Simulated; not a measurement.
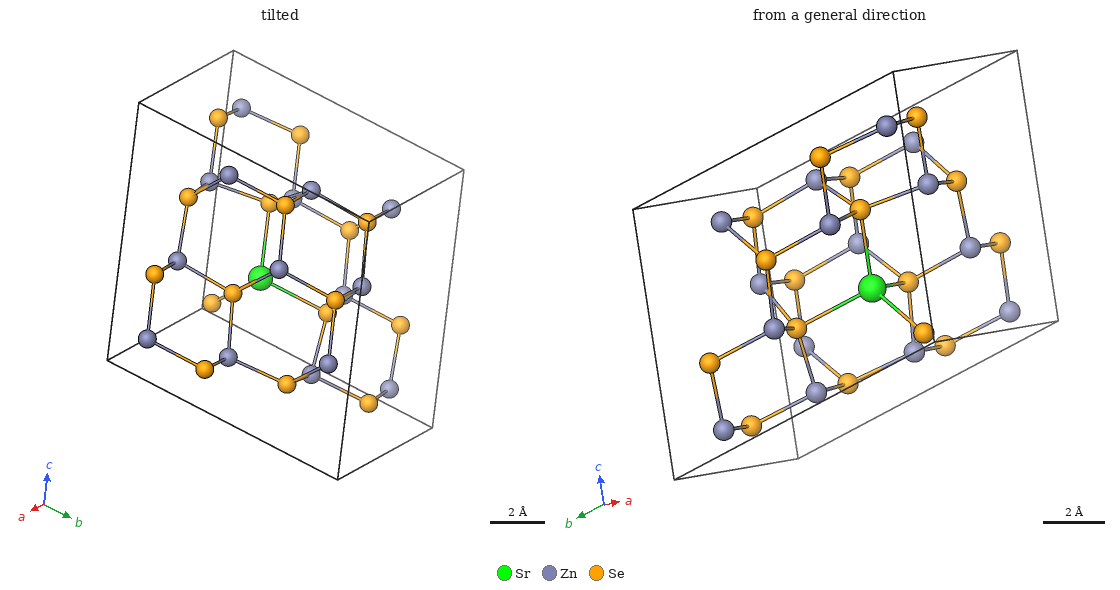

The structure above is drawn in ball-and-stick style and viewed slightly off an axis and from a general direction. The edges of the supercell are marked. The host is ZnSe, in a cell of 32 sites, and the cell is neutral.

Where does the cell differ from the host, and how?

Strontium on a zinc site (a substitutional impurity). It is bonded to four Se in a tetrahedral arrangement at about 2.8 Å.

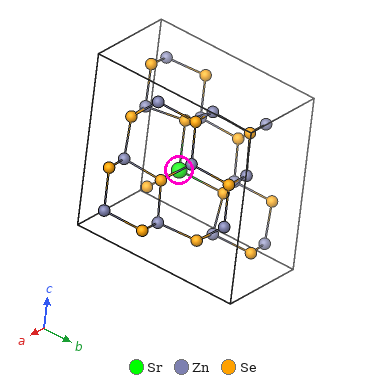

The same cell with a ring at the defect's site.

The atoms were relaxed in the host's cell with DFT PBEsol, scalar-relativistic, plane waves, PAW.

The PBEsol relaxation behind this (32 atoms in its input) needed 49 s of wall time on 8 threads of Arm Neoverse V1, with a peak memory of 2.2 GiB. The machine was shared, and the program was a development build.
